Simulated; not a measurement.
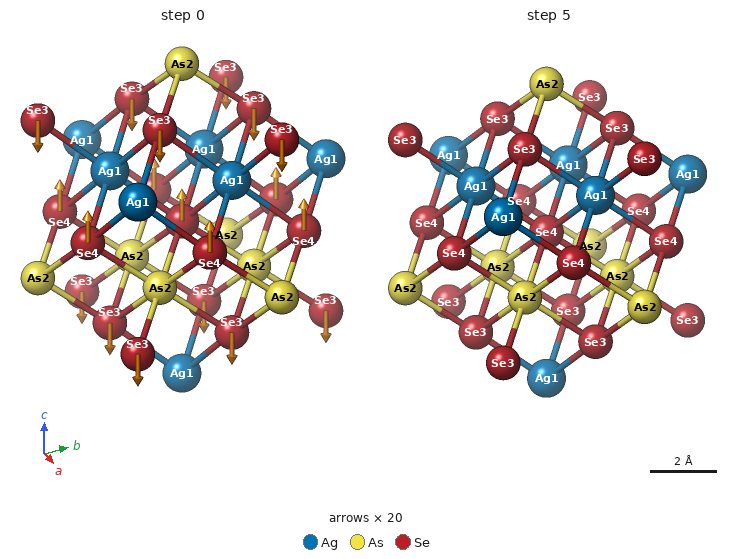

The structure of solid AgAsSe₂ (built on the measured structure type) before (left) and after (right) a relaxation, at one scale. The orange arrows give the displacements (the part carried along by the change of the cell is left out), magnified 20 times.

The picture is a ball-and-stick view of the atoms within 5.8 Å of the atom that moves most (axes of the conventional cell (3 times the calculation's cell)), seen slightly off an axis. Lengths and directions refer to the drawn axes.

All numbers below come from DFT, LDA, plane waves, PAW. Set-up: plane-wave cutoff 420 eV; k-point mesh 8 × 8 × 8; occupations fermi dirac; smearing width 0.02 eV; no spin polarisation; cell and atoms relaxed; force threshold 0.005 eV/Å.

Question: Describe what moved and what it gained.

Answer: The energy falls by 0.165 eV per cell of the calculation in 4 accepted moves (5 points after the start). Largest force component: 0.14 eV/Å at the start, 0.0021 eV/Å at the end. The pressure goes from −5.99 to 0.02 GPa. The SCF was repeated once at an unchanged geometry on a basis and grid sized afresh for the cell, which shifted the energy by 1.5 meV per cell of the calculation at most. The largest moves relative to the cell, 0.052 Å, are those of Se3 and Se4. Se4 goes along +c. Ag and As stay in place. The drawn cell changes as follows: a = b 3.925 → 3.848 Å (−2.0 %), c 19.635 → 18.671 Å (−4.9 %); the volume changes by −8.6 %. Among the contacts that change: Ag1–Se3 2.846 → 2.729 Å, As2–Se3 2.746 → 2.696 Å. Bond angles that change, for instance: Ag1–Se4–Ag1 87.2° → 89.6°, Se3–Ag1–Se4 92.8° → 90.4°, Se3–Ag1–Se3 87.2° → 89.6°. The space group stays R-3m (No. 166).

The LDA relaxation behind this (4 atoms in its input) took 57 s on 2 threads (processor not recorded). Command: `dft run input.yaml --threads 2 --pin off --max-ram 2211MiB --backend cpu --events-out ev --progress --plain --runs-dir out`. The program was a development build.
